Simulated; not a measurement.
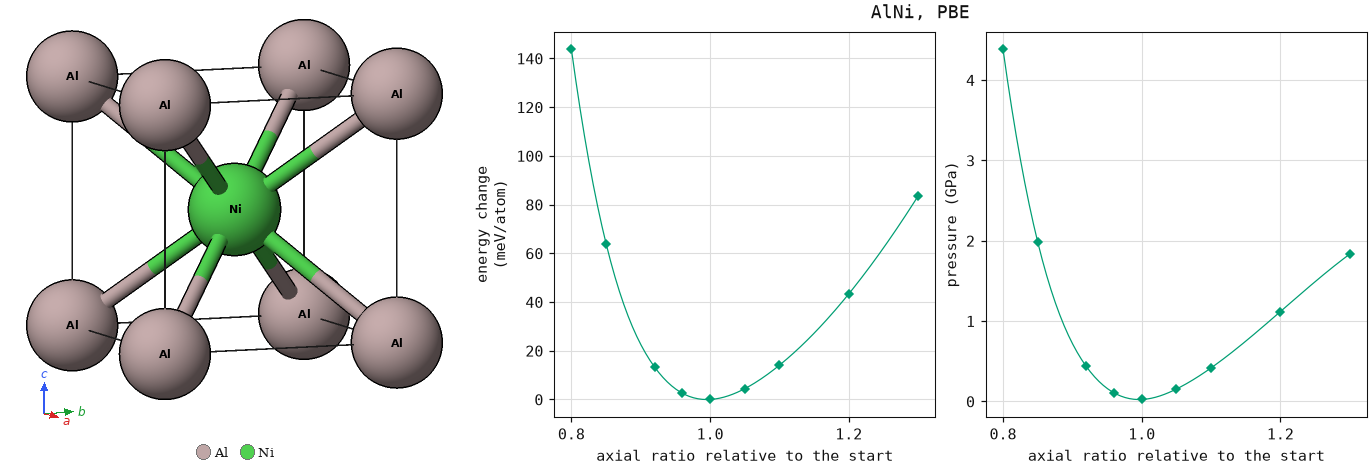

The plot gives the computed energy change and pressure against relative axial ratio for AlNi, space group P4/mmm (No. 123). The cell is drawn beside the plot.

Structure:
```xyz
2
Lattice="2.0428 -2.0428 0.0000 2.0428 2.0428 0.0000 0.0000 0.0000 2.9011" Properties=species:S:1:pos:R:3 pbc="T T T"
Al    0.0000    0.0000    0.0000
Ni    2.0428    0.0000    1.4506
```

How it was computed, with an electronic-structure code: deformation of a crystal at fixed volume, lengths along the axis scaled against those across it, fractional coordinates fixed, by plane-wave density functional theory with PAW datasets, free energies less that of the undisturbed cell, pressure positive in compression; scalar-relativistic. Level: PBE, no spin polarisation.

```
       setting                              value
   wave cutoff                             420 eV
        k mesh                           22×22×22
   occupations                           Gaussian
smearing width                            0.15 eV
       k shift             (0, 0, 0) (mesh steps)
         start                            relaxed
          path                         tetragonal
axis direction  (0, 0, 1) (Cartesian unit vector)
```

### Where is the energy change lowest, and are there other minima?

The lowest computed point is at relative axial ratio 1.00 (0 meV/atom), in a single well.

### What does the pressure do across the range?

It goes from 4.384 GPa at relative axial ratio 0.80 to 1.834 GPa at 1.30, not monotonically, with a low of 0.024 GPa at 1.00.

Note: no spin polarisation, a magnetic state may lie lower; the atomic fractions, and in a volume scan the shape, are frozen while scaling, which makes layered, chain and framework solids too stiff.

Cost: 9 of the runs behind this (PBE single point; inputs of 2 atoms) needed 12 to 19 s of wall time each (median 14 s), on one thread of AMD EPYC 7R43 (Zen 3). Launch command: `dft run input.yaml --threads 1 --pin off --max-ram 2560MiB --backend cpu --events-out ev --progress --plain --runs-dir out`. The hosts were shared, and the program was a development build.
